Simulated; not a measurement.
**Run report: Ta2N, geometry relaxation (part 1 of 2)**

- system: Ta2N (9 atoms in the cell)
- method: DFT PBEsol, scalar-relativistic, plane waves, PAW, no spin polarisation

The structure derives from a Materials Project entry. It belongs to a series of runs on one base structure; here: volume × 0.97, shape and atoms relaxed. Figures and captions count atoms from 1; the log counts them from 0 in places.

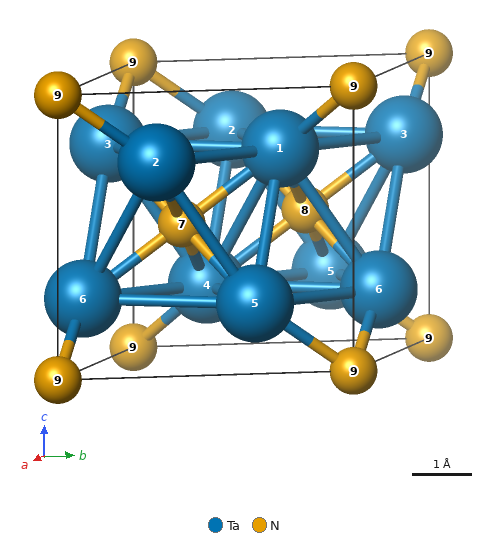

The structure as given in the input (ball-and-stick view of the cell of the calculation, seen slightly off an axis; atoms are numbered from 1 in the order of the input). An atom can appear more than once, as a periodic image. Near neighbours in the periodic cell (some may lie outside the picture): Ta has 3 N at 2.11 to 2.13 Å and 12 Ta at 2.97 to 3.01 Å; N has 6 Ta at 2.11 to 2.13 Å.

Key numbers:

```tsv
quantity	value
outcome	converged
space group (tolerance 0.01 Å)	P-31m (162)
electrons treated	93
free energy	−59983.8341 eV
Fermi energy	20.775 eV
gap on the k-point mesh	none (metallic)
pressure	9.81 GPa
final volume	114.36 Å³
largest force (length of the vector) at the end	0.001 eV/Å
final cell	a = 5.209 Å, b = 5.209 Å, c = 4.867 Å, α = 90.00°, β = 90.00°, γ = 120.00°
hardware	2 threads of Arm Neoverse V1, 24 GiB of memory available, shared host
wall time	2.3 min (CPU time 4.6 min)
peak memory	0.83 GiB
```

Spin–orbit coupling is left out, which matters for Ta. The cell holds an odd number of electrons but the run has no spin polarisation. The cell is under a pressure of 9.8 GPa at this level, so it is not at its volume of zero pressure.

Input:
```yaml
crystal:
  lattice:
    - [5.2109214525, 0.0, 0.0]
    - [-2.6054607262, 4.512790355, 0.0]
    - [0.0, 0.0, 4.8629764229]
  atoms:
    - { symbol: Ta, position: [0.6668041056, 0.6668041056, 0.7527922739] }
    - { symbol: Ta, position: [0.0, 0.3331958944, 0.7527922739] }
    - { symbol: Ta, position: [0.3331958944, 0.0, 0.7527922739] }
    - { symbol: Ta, position: [0.3331958944, 0.3331958944, 0.2472077261] }
    - { symbol: Ta, position: [0.0, 0.6668041056, 0.2472077261] }
    - { symbol: Ta, position: [0.6668041056, 0.0, 0.2472077261] }
    - { symbol: "N", position: [0.6666666667, 0.3333333333, 0.5] }
    - { symbol: "N", position: [0.3333333333, 0.6666666667, 0.5] }
    - { symbol: "N", position: [0.0, 0.0, 0.0] }
basis:
  ecutwfc: 420
kpoints:
  mp_grid: { grid: [12, 12, 8] }
hamiltonian:
  xc: pbesol
scf:
  occupations: { method: gaussian, width: 0.1 }
output:
  forces: true
  stress: true
  eigenvalues: true
  write_density: true
  write_potential: true
  elf: true
  volumetric_format: npy
relax:
  adjacent_minimum: "off"
  f_tol: 0.01
  max_steps: 30
  cell: { stress_tol: 0.1, fix: [volume] }
```

Command:
```bash
dft run input.yaml --threads 2 --pin off --max-ram 5120MiB --backend cpu --events-out ev --progress --plain --runs-dir out
```

The program's output:
```
Engine: dft, aarch64-unknown-linux-gnu
Pseudopotentials: kind: paw
Pseudopotential: Ta, paw, valence charge 13, recommended cutoff 420 eV (normal), Ta.paw
Pseudopotential: N, paw, valence charge 5, recommended cutoff 420 eV (normal), N.paw
Functional definition: PBEsol
  exchange = pbesol_x
  correlation = pbesol_c
Crystal: 9 atoms, lattice volume = 114.357 Å³
Basis set: ecut = 420 eV, 2243 PW (Γ), exchange–correlation on 72×72×72 points (8 copies of the dense FFT grid, shifted against one another)
Bands: 56, of which v1, the nominal top of the filled ones, is band 47 counted from 1 (46 counted from 0)
Symmetry: 12 space group operations
Space group: P-31m (ITA 162), of the structure as read, at distance tolerance 4.9e-5 Å
k-points: 131 of 1152
Non-local potential: Ta, projectors of the file, l = 0: 3, l = 1: 2, l = 2: 2, l = 3: 1
Non-local potential: N, projectors of the file, l = 0: 2, l = 1: 2, l = 2: 1
PAW form: soft (Blöchl's): semilocal exchange-correlation on the pseudo side does not see the compensation charge
PAW frozen core: Ta, regenerated for the run's functional, and the local potential with it (the file was generated under x = pbe(κ = 0.804, μ = 0.2195149727645171), c = pbe(β = 0.06672455060314922))
PAW frozen core: N, regenerated for the run's functional, and the local potential with it (the file was generated under x = pbe(κ = 0.804, μ = 0.2195149727645171), c = pbe(β = 0.06672455060314922))
PAW one-centre angular grid: Ta, 590 points (default); XC on 64 Gauss nodes
PAW one-centre angular grid: N, 110 points (default); XC on 64 Gauss nodes
Initial density: superposition of atomic densities (neutral atoms: chi_scale 0, normalization atom), corrected by the library's trained network
Initial wavefunctions: pseudopotential atomic-orbital guess
Functional: x = pbesol(κ = 0.804, μ = 0.12345679012345678), c = pbesol(β = 0.046)
SCF iter   1: F=—  HF=-59983.858036 eV  |F-HF|=—  |Δ(HF+E_count)|=         —  Δρ=1.02e-2  dr2=1.04e-1  ethr=1.77e-3  ⟨swp⟩=6.4  Hψ=29179  notcnv=0
preconditioner: auto → Kerker (q_TF=auto, 2.636 Å⁻¹)  [metal: Δε(μ)=0.012 eV  Ē_g=8.159 eV  σ=0.100 eV  W_gap=0.07  n_scr=28 (ndim 8)  ℏωp=23.3 eV  f_vac=0.000  D(μ)=2.54/eV (n_scr^D=20)]
SCF iter   2: F=—  HF=-59983.837495 eV  |F-HF|=—  |Δ(HF+E_count)|=   2.05e-2  Δρ=4.14e-3  dr2=1.90e-2  ethr=1.12e-4  ⟨swp⟩=2.0  Hψ=10592  notcnv=0  defer=3
SCF iter   3: F=—  HF=-59983.834921 eV  |F-HF|=—  |Δ(HF+E_count)|=   2.57e-3  Δρ=1.95e-3  dr2=5.33e-3  ethr=2.04e-5  ⟨swp⟩=1.1  Hψ=6987  notcnv=0  defer=3
SCF iter   4: F=—  HF=-59983.833640 eV  |F-HF|=—  |Δ(HF+E_count)|=   1.28e-3  Δρ=2.75e-4  dr2=1.08e-4  ethr=5.73e-6  ⟨swp⟩=2.0  Hψ=8384  notcnv=0  defer=3
SCF iter   5: F=—  HF=-59983.833622 eV  |F-HF|=—  |Δ(HF+E_count)|=   1.76e-5  Δρ=1.41e-4  dr2=1.98e-5  ethr=1.17e-7  ⟨swp⟩=2.0  Hψ=9944  notcnv=0  defer=3
SCF iter   6: F=—  HF=-59983.833623 eV  |F-HF|=—  |Δ(HF+E_count)|=   9.92e-7  Δρ=2.66e-5  dr2=6.90e-7  ethr=2.12e-8  ⟨swp⟩=2.0  Hψ=9807  notcnv=0  defer=3
SCF iter   7: F=-59983.833623 eV  HF=-59983.833623 eV  |F-HF|=2.56e-8  |Δ(HF+E_count)|=   9.48e-8  Δρ=5.83e-6  dr2=4.50e-8  ethr=1.08e-10  ⟨swp⟩=15.6  Hψ=51869  notcnv=0
SCF 1 converged in 7 iterations: F = -59983.833623 eV  dr2 = 4.50e-8
  greatest PAW one-centre occupation: 1.000 electrons in one spin orbital (limit 2), on the Ta atom at site 5 (counted from 0), in its partial waves of l = 0
relax step   1: F+E_penalty+E_count = -59983.83362281 eV  Δ(F+E_penalty+E_count) = +0.000e0 eV  max|allowed force component| = 5.593e-2 eV/Å  Δτ_max = 0.0000 Å  P = +9.852 GPa  Ω = 114.357 Å³  fix = [volume]  reactions: volume +9.852 GPa  (7 SCF iters, dr2 threshold 1.00e-7 eV, accepted)
Initial density: handed on by an earlier stage of this run
Initial wavefunctions: those handed on with the density
iter 1 solved again at ethr=6.80e-6 eV; its pass at ethr=3.10e-3 eV (dr2=6.32e-3 eV) is discarded
SCF iter   1: F=—  HF=-59983.834326 eV  |F-HF|=—  |Δ(HF+E_count)|=         —  Δρ=1.22e-3  dr2=6.02e-3  ethr=6.80e-6  ⟨swp⟩=2.2  Hψ=28655  notcnv=0
preconditioner: auto → Kerker (q_TF=auto, 2.636 Å⁻¹)  [metal: Δε(μ)=0.017 eV  Ē_g=8.189 eV  σ=0.100 eV  W_gap=0.10  n_scr=28 (ndim 8)  ℏωp=23.3 eV  f_vac=0.000  D(μ)=2.57/eV (n_scr^D=20)]
SCF iter   2: F=—  HF=-59983.833484 eV  |F-HF|=—  |Δ(HF+E_count)|=   8.42e-4  Δρ=7.47e-4  dr2=2.48e-3  ethr=6.47e-6  ⟨swp⟩=1.0  Hψ=7338  notcnv=0
SCF iter   3: F=—  HF=-59983.832828 eV  |F-HF|=—  |Δ(HF+E_count)|=   6.56e-4  Δρ=2.88e-4  dr2=1.71e-4  ethr=2.67e-6  ⟨swp⟩=2.0  Hψ=9296  notcnv=0
SCF iter   4: F=—  HF=-59983.832800 eV  |F-HF|=—  |Δ(HF+E_count)|=   2.86e-5  Δρ=6.88e-5  dr2=4.93e-6  ethr=1.84e-7  ⟨swp⟩=2.0  Hψ=10278  notcnv=0
SCF iter   5: F=—  HF=-59983.832799 eV  |F-HF|=—  |Δ(HF+E_count)|=   1.02e-6  Δρ=1.48e-5  dr2=3.37e-7  ethr=5.30e-9  ⟨swp⟩=2.0  Hψ=9740  notcnv=0
SCF iter   6: F=-59983.832799 eV  HF=-59983.832799 eV  |F-HF|=1.31e-8  |Δ(HF+E_count)|=   7.12e-8  Δρ=4.62e-6  dr2=2.12e-8  ethr=2.10e-10  ⟨swp⟩=11.7  Hψ=50934  notcnv=0
SCF 2 converged in 6 iterations: F = -59983.832799 eV  dr2 = 2.12e-8
relax step   2: F+E_penalty+E_count = -59983.83279861 eV  Δ(F+E_penalty+E_count) = +8.242e-4 eV  max|allowed force component| = 9.413e-2 eV/Å  Δτ_max = 0.0069 Å  P = +9.743 GPa  Ω = 114.357 Å³  energy of the carried Pulay correction = +1.456e-16 eV  fix = [volume]  (6 SCF iters, dr2 threshold 1.95e-7 eV, rejected (line search))
iter 1 solved again at ethr=2.73e-6 eV; its pass at ethr=3.10e-3 eV (dr2=2.54e-3 eV) is discarded
SCF iter   1: F=—  HF=-59983.834716 eV  |F-HF|=—  |Δ(HF+E_count)|=         —  Δρ=7.67e-4  dr2=2.40e-3  ethr=2.73e-6  ⟨swp⟩=1.9  Hψ=27789  notcnv=0
preconditioner: auto → Kerker (q_TF=auto, 2.636 Å⁻¹)  [metal: Δε(μ)=0.015 eV  Ē_g=8.198 eV  σ=0.100 eV  W_gap=0.08  n_scr=28 (ndim 8)  ℏωp=23.3 eV  f_vac=0.000  D(μ)=2.58/eV (n_scr^D=20)]
SCF iter   2: F=—  HF=-59983.834380 eV  |F-HF|=—  |Δ(HF+E_count)|=   3.36e-4  Δρ=4.72e-4  dr2=1.01e-3  ethr=2.58e-6  ⟨swp⟩=1.0  Hψ=7336  notcnv=0
SCF iter   3: F=—  HF=-59983.834116 eV  |F-HF|=—  |Δ(HF+E_count)|=   2.65e-4  Δρ=1.74e-4  dr2=5.95e-5  ethr=1.08e-6  ⟨swp⟩=2.0  Hψ=9282  notcnv=0
SCF iter   4: F=—  HF=-59983.834107 eV  |F-HF|=—  |Δ(HF+E_count)|=   8.40e-6  Δρ=4.26e-5  dr2=1.73e-6  ethr=6.40e-8  ⟨swp⟩=2.0  Hψ=10275  notcnv=0
SCF iter   5: F=—  HF=-59983.834108 eV  |F-HF|=—  |Δ(HF+E_count)|=   8.94e-8  Δρ=8.10e-6  dr2=5.32e-8  ethr=1.86e-9  ⟨swp⟩=2.7  Hψ=11713  notcnv=0
SCF iter   6: F=—  HF=-59983.834108 eV  |F-HF|=—  |Δ(HF+E_count)|=   8.60e-9  Δρ=2.34e-6  dr2=5.40e-9  ethr=5.72e-11  ⟨swp⟩=2.0  Hψ=10280  notcnv=0
SCF iter   7: F=—  HF=-59983.834108 eV  |F-HF|=—  |Δ(HF+E_count)|=  9.02e-10  Δρ=1.19e-6  dr2=1.74e-9  ethr=5.80e-12  ⟨swp⟩=2.0  Hψ=10256  notcnv=0
SCF iter   8: F=-59983.834108 eV  HF=-59983.834108 eV  |F-HF|=4.37e-11  |Δ(HF+E_count)|=  3.78e-10  Δρ=1.81e-7  dr2=4.18e-11  ethr=1.00e-12  ⟨swp⟩=5.8  Hψ=39050  notcnv=0
the search or the solves at the SCF's close seem to have found levels that the self-consistency loop had missed (the run counts 1). By its estimate they hold under 1e-12 electrons; where the run keeps them, the occupations were computed again with them
SCF 3 converged in 8 iterations: F = -59983.834108 eV  dr2 = 4.18e-11
  greatest PAW one-centre occupation: 1.000 electrons in one spin orbital (limit 2), on the Ta atom at site 4 (counted from 0), in its partial waves of l = 0
relax step   3: F+E_penalty+E_count = -59983.83410756 eV  Δ(F+E_penalty+E_count) = -4.848e-4 eV  max|allowed force component| = 1.267e-3 eV/Å  Δτ_max = 0.0025 Å  P = +9.806 GPa  Ω = 114.357 Å³  energy of the carried Pulay correction = +7.717e-15 eV  fix = [volume]  reactions: volume +9.806 GPa  (8 SCF iters, accepted)
Initial wavefunctions: pseudopotential atomic-orbital guess (no wavefunctions were taken with the density)
iter 1 solved again at ethr=4.41e-8 eV; its pass at ethr=3.10e-3 eV (dr2=4.10e-5 eV) is discarded
SCF iter   1: F=—  HF=-59983.834115 eV  |F-HF|=—  |Δ(HF+E_count)|=         —  Δρ=4.11e-6  dr2=2.03e-9  ethr=4.41e-8  ⟨swp⟩=4.1  Hψ=50633  notcnv=0
eigensolver tolerance schedule: the retry pair's looser diagonalisation over-reported the residual by 20188.01 of it (diagonalisation noise at 0.40 of the residual, at the tolerance the schedule requests for it); recorded, not acted on — ethr = c·dr2/N_el stays at c = 1.0e-1
preconditioner: auto → Kerker (q_TF=auto, 2.636 Å⁻¹)  [metal: Δε(μ)=0.017 eV  Ē_g=8.196 eV  σ=0.100 eV  W_gap=0.09  n_scr=28 (ndim 8)  ℏωp=23.3 eV  f_vac=0.000  D(μ)=2.57/eV (n_scr^D=20)]
SCF iter   2: F=—  HF=-59983.834122 eV  |F-HF|=—  |Δ(HF+E_count)|=   7.79e-6  Δρ=2.09e-6  dr2=5.19e-10  ethr=2.19e-12  ⟨swp⟩=3.7  Hψ=19679  notcnv=0
SCF iter   3: F=-59983.834122 eV  HF=-59983.834122 eV  |F-HF|=2.91e-11  |Δ(HF+E_count)|=   1.17e-9  Δρ=4.91e-7  dr2=8.11e-11  ethr=1.00e-12  ⟨swp⟩=10.5  Hψ=36215  notcnv=0
SCF 4 converged in 3 iterations: F = -59983.834122 eV  dr2 = 8.11e-11
relax step   4: F+E_penalty+E_count = -59983.83412241 eV  Δ(F+E_penalty+E_count) = -1.485e-5 eV  max|allowed force component| = 1.260e-3 eV/Å  Δτ_max = 0.0000 Å  P = +9.806 GPa  Ω = 114.357 Å³  fix = [volume]  reactions: volume +9.806 GPa  stress off target by 1.74e-2 GPa on what of the cell is left free  SCF on the basis re-selected at this cell (its energy is not comparable with the rows above)  (3 SCF iters)
```

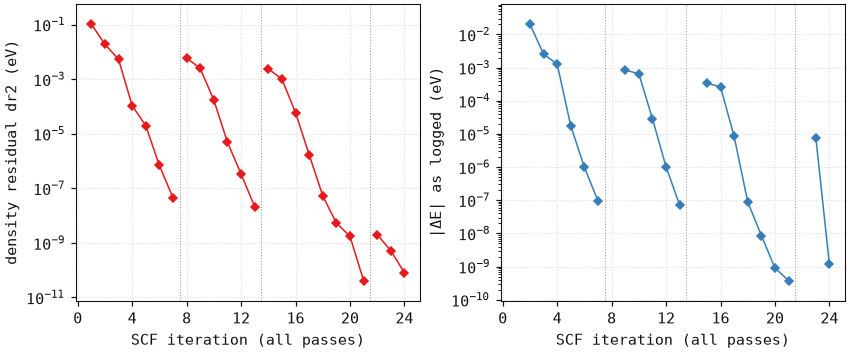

Convergence of the self-consistent field: density residual dr2 and size of the energy change against the SCF iteration. The dotted lines part the SCF passes of the relaxation: geometry steps, rejected trials and re-solves on a re-selected basis. The passes take 7, 6, 8 and 3 iterations.

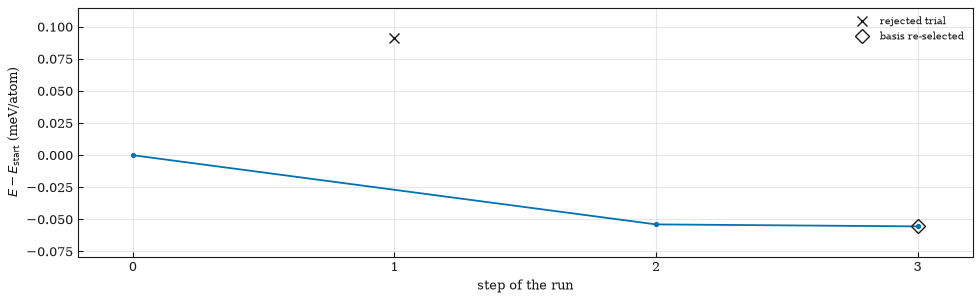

Progress of the relaxation, step by step (the first geometry is step 0 here and step 1 in the log). The energy falls by 0.1 meV per atom in 2 geometry steps. Largest force component: 0.056 eV/Å at the start, 0.0013 eV/Å at the end. The pressure goes from 9.85 to 9.81 GPa. The line search rejected the trial step at point 1 (counted from 0) and went back. No atom moves by more than 0.005 Å relative to the cell. Among the contacts that change: Ta1–Ta5 3.010 → 3.015 Å. The space group stays P-31m (No. 162). A last SCF at the same geometry on a re-selected plane-wave basis shifts the energy by next to nothing (0.0 meV per atom). (Atoms are counted from 1 in the order of the input.)

```
basis re-selected at this cell: Δ(F+E_penalty+E_count) = -1.485e-5 eV, ΔP = +0.000 GPa vs the last step (what re-selecting the basis moved, of the pressure what is left beyond the Pulay correction that the steps carried, after the strain that the cell walked since its last selection, with what the two solves' SCF thresholds leave and, on support functions, any second-order correction that the steps lacked; it is no measure of the basis error at this ecutwfc). This SCF's stress stands 1.74e-2 GPa from its target on what of the cell is left free (relax.cell.stress_tol is 1.00e-1 GPa) and its largest allowed force component is 1.26e-3 eV/Å (relax.f_tol is 1.00e-2 eV/Å): within both
SCF converged after 3 iterations
Free energy (F): -59983.834122 eV
Harris-Foulkes:  -59983.834122 eV  (|F-HF|=2.91e-11)
Internal energy: -59983.821255 eV  (E = F + TS)
E sigma→0 (E₀):  -59983.827688 eV
Entropy (-TS):   -0.012868 eV (-1.430 meV/atom)
Fermi energy:    20.774716 eV
```
